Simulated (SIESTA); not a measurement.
# Energy of PtSe₂ along an even scaling of the cell

System: PtSe₂ (P-3m1, 3 atoms in the cell).
Method: Kohn-Sham DFT of a periodic cell, LDA, PseudoDojo 0.4 standard, converted to PSML, no spin polarisation (SIESTA 5.4.2).

The 7 runs differ only in the geometry, by an even scaling of the cell at fixed fractional positions. The structure derives from an entry of the Crystallography Open Database.

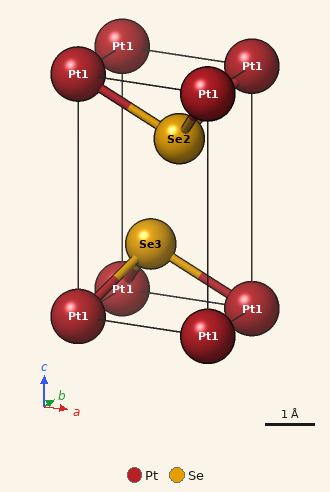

Figure 1. The structure of run 4 (ball-and-stick view of the cell of the calculation, seen slightly off an axis; atoms are numbered from 1 in the order of the input). An atom can appear more than once, as a periodic image.

### Input of run 4
```
SystemName                      Sudovikovite
SystemLabel                     PtSe2
NumberOfSpecies                 2
NumberOfAtoms                   3
%block ChemicalSpeciesLabel
  1  78 Pt
  2  34 Se
%endblock ChemicalSpeciesLabel

LatticeConstant                 1.0 Ang
%block LatticeVectors
     3.7240000000     0.0000000000     0.0000000000
    -1.8620000000     3.2250786037     0.0000000000
     0.0000000000     0.0000000000     5.0620000000
%endblock LatticeVectors
AtomicCoordinatesFormat         Fractional
%block AtomicCoordinatesAndAtomicSpecies
     0.0000000000     0.0000000000     0.0000000000  1  Pt
     0.6666666667     0.3333333333     0.7500000000  2  Se
     0.3333333333     0.6666666667     0.2500000000  2  Se
%endblock AtomicCoordinatesAndAtomicSpecies

%block kgrid.MonkhorstPack
    8   0   0  0.0
    0   8   0  0.0
    0   0   5  0.0
%endblock kgrid.MonkhorstPack
XC.Functional                   LDA
XC.Authors                      PW92
PAO.BasisSize                   DZP
PAO.EnergyShift                 0.003 Ry
Mesh.Cutoff                     800 Ry
OccupationFunction              FD
ElectronicTemperature           0.05 eV
MaxSCFIterations                120
SCF.MustConverge                false
SCF.Mixer.Method                Pulay
SCF.Mixer.Weight                0.25
SCF.Mixer.History               8
SCF.DM.Tolerance                5.0e-05
SCF.H.Tolerance                 1.0e-03 eV
WriteForces                     true
Charge.Mulliken                 end
BandLinesScale                  ReciprocalLatticeVectors
%block BandLines
    1    0.000000   0.000000   0.000000  \Gamma
   11    0.500000   0.000000   0.000000  M
    6    0.333333   0.333333   0.000000  K
   13    0.000000   0.000000   0.000000  \Gamma
    7    0.000000   0.000000   0.500000  A
   11    0.500000   0.000000   0.500000  L
    6    0.333333   0.333333   0.500000  H
   13    0.000000   0.000000   0.500000  A
    1    0.500000   0.000000   0.500000  L
    7    0.500000   0.000000   0.000000  M
    1    0.333333   0.333333   0.000000  K
    7    0.333333   0.333333   0.500000  H
%endblock BandLines
%block PAO.Basis
  Pt 5
  n=5 0 2
    2.732 0.000
  n=6 0 2
    7.210 0.000
  n=5 1 2
    3.260 0.000
  n=6 1 1
    7.210
  n=5 2 2
    5.681 0.000
  Se 4
  n=4 0 2
    5.129 0.000
  n=4 1 2
    6.695 0.000
  n=3 2 2
    2.657 0.000
  n=4 2 1
    6.695
%endblock PAO.Basis
```

Command:
```bash
siesta < PtSe2.fdf > PtSe2.out 2>&1
```

Run 5 has the same physical settings and fractional positions; its lattice vectors (Å) are:
```
   3.748663    0.000000    0.000000
  -1.874331    3.246437    0.000000
   0.000000    0.000000    5.095524
```

### Results, with one run withheld

| run | volume per atom (Å³) | free energy per atom, from the lowest run given (meV) | pressure (GPa) |
| --- | --- | --- | --- |
| 1 | 19.049 | 76.46 | 14.79 |
| 2 | 19.455 | 44.08 | 10.85 |
| 3 | 19.860 | 21.21 | 7.28 |
| 4 | 20.265 | 6.83 | 4.14 |
| 5 | 20.671 | ? | ? |
| 6 | 21.076 | 0.00 | −1.21 |
| 7 | 21.481 | 5.97 | −3.49 |

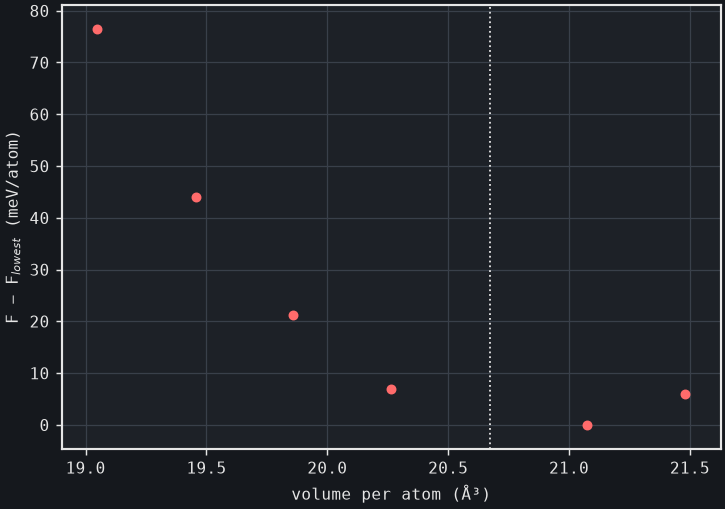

Figure 2. Free energy per atom of the runs given; the dotted line marks run 5.

What should run 5 give?

A cubic polynomial in V^(−2/3) (the Birch–Murnaghan form), fitted to the 6 runs given, misses them by at most 0.02 meV per atom. With x = V^(−2/3) − 0.13497 Å⁻², it reads F = 9.5929 + 6808.4 x + 1.1254e+06 x² + 3.2299e+06 x³ (meV per atom). At run 5 it gives 0.02 meV per atom, and the run itself gives 0.04. The slope of the fit gives a pressure −dF/dV of 1.30 GPa there, and the run prints 1.31 GPa. The fit has its minimum at 20.874 Å³ per atom, where V d²F/dV² gives 130 GPa. Cell shape and fractional positions are held, so this is the stiffness under even scaling; the relaxed bulk modulus wasn't computed and can be far lower in a crystal of layers, chains or molecules like this one.

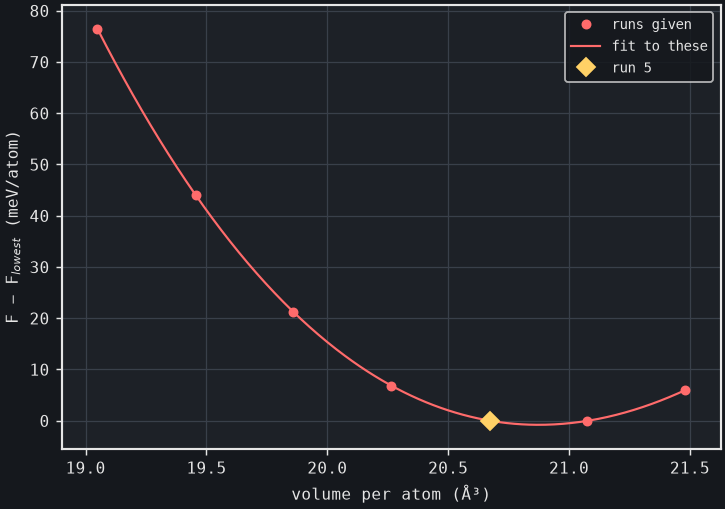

Figure 3. The fit and the withheld run.

### Some lines of the output (run 5)
```
[...]
outcell: Cell volume (Ang**3)        :     62.0115
stepf: Fermi-Dirac step function
siesta: Etot    =    -10140.268729
siesta: FreeEng =    -10140.268731
        iscf     Eharris(eV)        E_KS(eV)     FreeEng(eV)     dDmax    Ef(eV) dHmax(eV)
siesta: E_KS(eV) =           -10150.5299
siesta: E_KS - E_eggbox =    -10150.5299
siesta: Etot    =    -10150.529925
siesta: FreeEng =    -10150.536682
siesta:         Fermi =      -3.964969
siesta: Cell volume =         62.011507 Ang**3
    Orbital volume contribution        =           2.264392 eV
```

Notes: Points of doubt noted for this run: mulliken charges of long orbitals. Spin–orbit coupling is left out, which matters for Pt. With a small basis of atomic orbitals these values can differ much from converged plane-wave results.

Wall-clock times with 3 atoms in the input: LDA single point (6 runs), 65 to 73 s each; LDA band structure, 72 s. They ran on one thread of AMD EPYC 7R43 (Zen 3). Each time covers all that its run computed. The hosts were shared with other jobs, which can slow a run.
